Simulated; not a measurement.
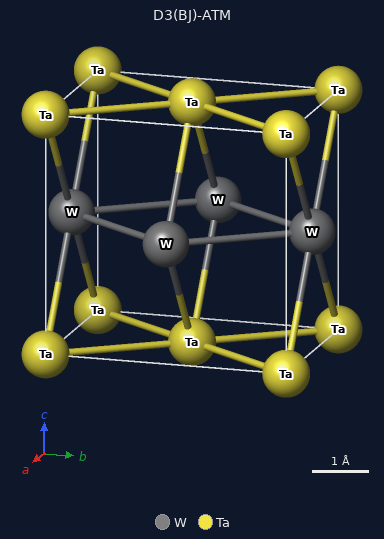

A crystal of TaW (set up in Cmmm), relaxed (cell and atoms) with several dispersion corrections. The picture shows the result with D3(BJ)-ATM. The picture is a ball-and-stick view of the conventional cell (2 times the calculation's cell), seen slightly off an axis. Lengths and directions refer to the drawn axes.

Computed with an electronic-structure code: PBEsol, built-in PAW. Settings: plane-wave cutoff 420 eV; k-point mesh 10 × 10 × 6; occupations fermi-dirac; smearing width 0.05 eV; no spin polarisation; cell and atoms relaxed; force threshold 0.01 eV/Å.

| dispersion correction | volume (Å³/atom) | a (Å) | b (Å) | c (Å) |
| --- | --- | --- | --- | --- |
| D4 | ? | ? | ? | ? |
| D3(BJ)-ATM | 16.148 | 3.190 | 4.531 | 4.468 |
| none | 16.508 | 3.214 | 4.566 | 4.499 |
| D3(BJ) | 16.056 | 3.184 | 4.522 | 4.460 |

Q: Fill in the missing row.

A: With D4 the volume falls between D3(BJ)-ATM (16.148) and none (16.508). The calculation gives 16.345 Å³/atom (a = 3.204 Å, b = 4.550 Å, c = 4.485 Å). In order of volume: D3(BJ) < D3(BJ)-ATM < D4 < none; the spread is 2.8 %.

Timing: 4 timed runs behind this (inputs of 2 atoms) took 35 to 51 s of wall time each, on 2 threads of AMD EPYC (Zen 3). For example: PBEsol+D4 cell relaxation, 35 s; PBEsol cell relaxation, 35 s; PBEsol+D3(BJ) cell relaxation, 47 s. This isn't a like-for-like benchmark. The hosts were shared, so the times are rough. The program was a development build.
